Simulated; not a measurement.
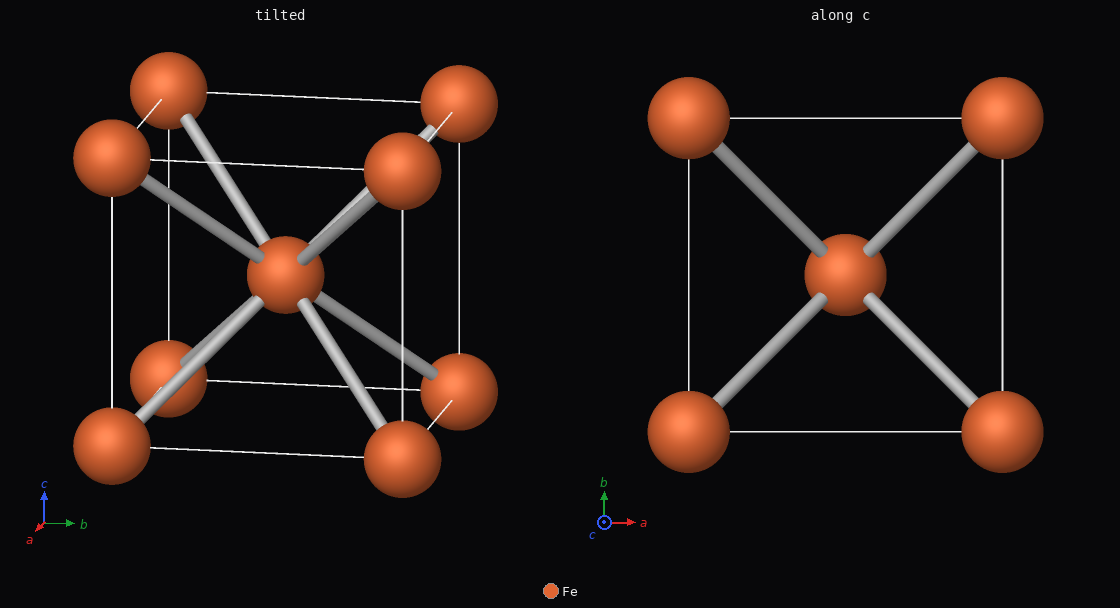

Ball-and-stick drawing of the structure, looking slightly off an axis and along the c axis. Atoms at the boundary of the conventional unit cell (the box) are drawn once for each face, edge or corner they touch.

Edges and angles: a = 2.83 Å, b = 2.83 Å, c = 2.83 Å, α = 90.00°, β = 90.00°, γ = 90.00°.

A stick is drawn for Fe–Fe up to 2.75 Å (cut-off distances).

Question: How many atoms belong to the cell?

Answer: 2 (iron), counting shared atoms by their share.

Question: What structure family is shown?

Answer: Body-centred cubic (W type).

Question: How far does the bonding extend?

Answer: The bonds build a three-dimensional framework.

It derives from a structure listed in the Materials Project. The structure drawn was relaxed with the program, DFT PBE, scalar-relativistic, plane waves, PAW.

The PBE cell relaxation behind this took 61 s (wall time) on one thread (processor not recorded). The program was a development build.
